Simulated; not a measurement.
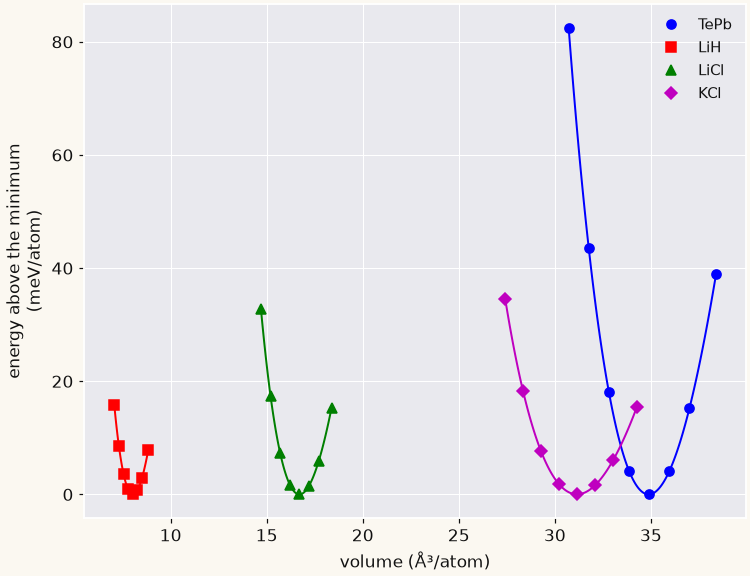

How it was computed, with an electronic-structure code: third-order Birch-Murnaghan fit to density functional energies at scaled volumes of the given relaxed cell, shape and atoms relaxed at each volume (as far as symmetry leaves them free); energies count from the fitted minimum; plane waves with PAW datasets, Γ-centred k mesh. Level: r2SCAN, no spin polarisation.

wave cutoff 500 eV; occupations Gaussian; smearing width 0.02 eV.

Energy above the minimum against volume, with one curve for each compound, for KCl, LiCl, LiH and TePb (all in space group Fm-3m (No. 225)).

Settings that differ: TePb: k mesh 8×8×8; LiH: k mesh 10×10×10; LiCl: k mesh 8×8×8; KCl: k mesh 6×6×6.

The fitted equilibrium volumes, smallest first, are LiH 8.03, LiCl 16.70, KCl 31.15, TePb 34.88 Å³/atom. The fitted bulk moduli, smallest first, are KCl 19.1, LiCl 34.8, LiH 36.2, TePb 42.1 GPa.

Time and hardware: 32 of the runs behind this (inputs of 2 atoms) took 1.2 to 23 s of wall time each (median 5.3 s), on 1 to 2 threads of various Arm Neoverse and Intel Xeon processors. The hosts were shared, so the times are rough. The program was a development build.
